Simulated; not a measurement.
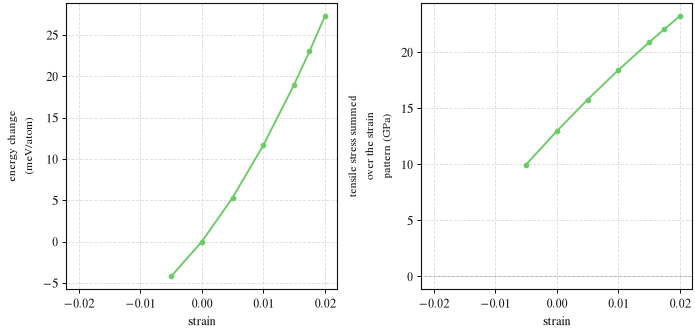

Plotted: energy change and tensile stress summed over the strain pattern against strain for Cu, space group Fm-3m (No. 225).

The given structure:
```yaml
crystal:
  lattice:
    - [0.00000, 1.80750, 1.80750]
    - [1.80750, 0.00000, 1.80750]
    - [1.80750, 1.80750, 0.00000]
  atoms:
    - { symbol: Cu, position: [0.00000, 0.00000, 0.00000] }
```

Method: homogeneous strain of a crystal along one Voigt pattern with engineering shear, fractional coordinates fixed, by plane-wave density functional theory with PAW datasets, free energies less that of the undisturbed cell; scalar-relativistic. Level: PBEsol, no spin polarisation.

wave cutoff 420 eV; k mesh 22×22×22; occupations Gaussian; smearing width 0.15 eV; k shift (0, 0, 0) (mesh steps); start as given; strain pattern (1, 1, 0, 0, 0, 0) (xx yy zz yz xz xy with engineering shear).

The points at strain −0.0200, −0.0150 and −0.0100 are left out of the plot. What values does the calculation give there?

```csv
strain,energy change (meV/atom),tensile stress summed over the strain pattern (GPa)
-0.0200,-9.74,-0.2
-0.0150,-9.15,3.4
-0.0100,-7.29,6.8
```

Keep in mind: reference crystal is not relaxed.

Run times: 10 of the runs behind this (PBEsol single point) took 3.3 to 26 s of wall time each (median 16 s), on one thread of Arm Neoverse V2 or Intel Xeon at 2.5 GHz (Skylake/Cascade Lake). Launch command: `dft run input.yaml --threads 1 --pin off --max-ram 2560MiB --backend cpu --events-out ev --progress --plain --runs-dir out`. The hosts were shared, so the times are rough. The program was a development build.
